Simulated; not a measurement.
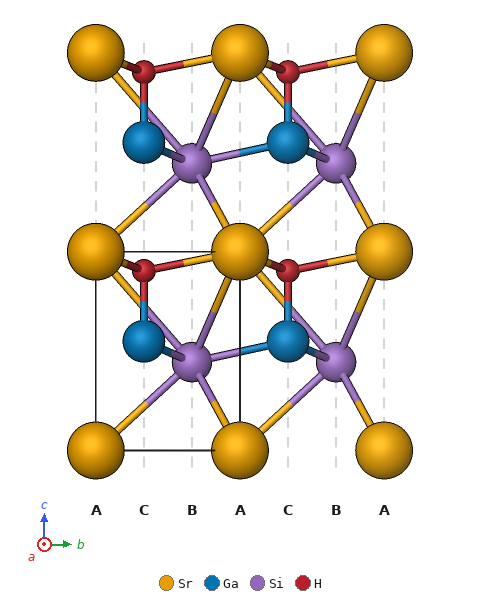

Projection along an edge of the hexagonal mesh, stacking direction c upwards. The dashed lines mark the three columns A (0, 0), B (1/3, 2/3) and C (2/3, 1/3). The sequence starts with the first layer at or above the cell's origin.

SrGaSiH. Coordinates: a calculation's input that goes back to an entry of the Crystallography Open Database (an earlier step may have relaxed or displaced it).

### Give the sequence of layers in one repeat, with element and column.

Sr(A) – Si(B) – Ga(C) – H(C) (four layers in 5.00 Å).

Heights of the layers:

```csv
layer,atoms (column),height (Å),to next (Å)
1,Sr(A),0.00,2.22
2,Si(B),2.22,0.53
3,Ga(C),2.75,1.77
4,H(C),4.52,0.48
```

Timing: the calculation behind this (4 atoms in its input) took 48 s of wall time on one thread (processor not recorded). The program was a development build.
